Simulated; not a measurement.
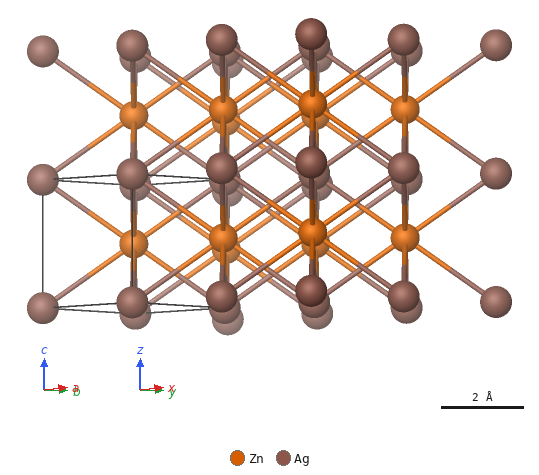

Energy scan for crystalline ZnAg (Pm-3m), in which Ag2 (one in each cell of 2 atoms) is moved over the plane of the Cartesian directions [1 1 0] and z, all else fixed. The picture shows the reference cell. The picture is a ball-and-stick view of the cell of the calculation, repeated 3 × 2 × 2 with one cell outlined, seen nearly along the normal of the scanned plane.

All numbers below come from DFT PBEsol, scalar-relativistic, plane waves, PAW. Settings: plane-wave cutoff 420 eV; k-point mesh 16 × 16 × 16; occupations gaussian; smearing width 0.15 eV; no spin polarisation. Energies (free energies at the smearing named) are counted from the cell as listed in its source, which wasn't relaxed.

The input:
```yaml
crystal:
  lattice:
    - [3.156, 0.0, 0.0]
    - [0.0, 3.156, 0.0]
    - [0.0, 0.0, 3.156]
  atoms:
    - { symbol: Zn, position: [0.5, 0.5, 0.5] }
    - { symbol: Ag, position: [0.0, 0.0, 0.0] }
basis:
  ecutwfc: 420
kpoints:
  mp_grid: { grid: [16, 16, 16] }
hamiltonian:
  xc: pbesol
scf:
  occupations: { method: gaussian, width: 0.15 }
output:
  forces: true
  stress: true
  eigenvalues: true
  write_density: true
  write_potential: true
  elf: true
  volumetric_format: npy
```

Launched with:
```bash
dft run input.yaml --threads 1 --pin off --max-ram 2560MiB --backend cpu --events-out ev --progress --plain --runs-dir out
```

> Predict the energy profile on a grid with rows −0.30, −0.15, 0.00, 0.15, 0.30 and columns −0.30, −0.15, 0.00, 0.15, 0.30 (displacement along [1 1 0] (Å); displacement along z (Å)).

Rows: displacement along [1 1 0] (Å); columns: displacement along z (Å); values in meV/cell.

```tsv
	−0.30	−0.15	0.00	0.15	0.30
−0.30	377	215	161	215	377
−0.15	198	77	37	77	198
0.00	144	36	0	36	144
0.15	198	77	37	77	198
0.30	377	215	161	215	377
```

In pairs of (displacement along [1 1 0] (Å); displacement along z (Å)): the lowest computed point lies at (0.00, 0.00) (0 meV/cell), the highest at (−0.30, −0.30), (0.30, 0.30), (0.30, −0.30), (−0.30, 0.30) (377 meV/cell).  Over the ranges scanned the energy rises by about as much along both axes.

As a map, interpolated between the computed points (dots):

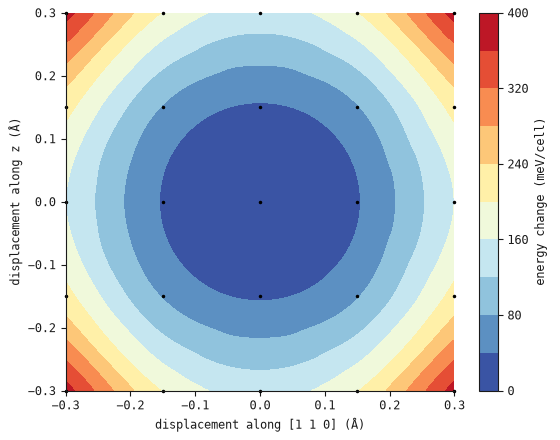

Timing: 9 of the runs behind this (PBEsol single point; inputs of 2 atoms) took 7.4 to 74 s of wall time each (median 45 s), on one thread of Arm Neoverse V1 or Arm Neoverse V2. The hosts were shared, and the program was a development build.
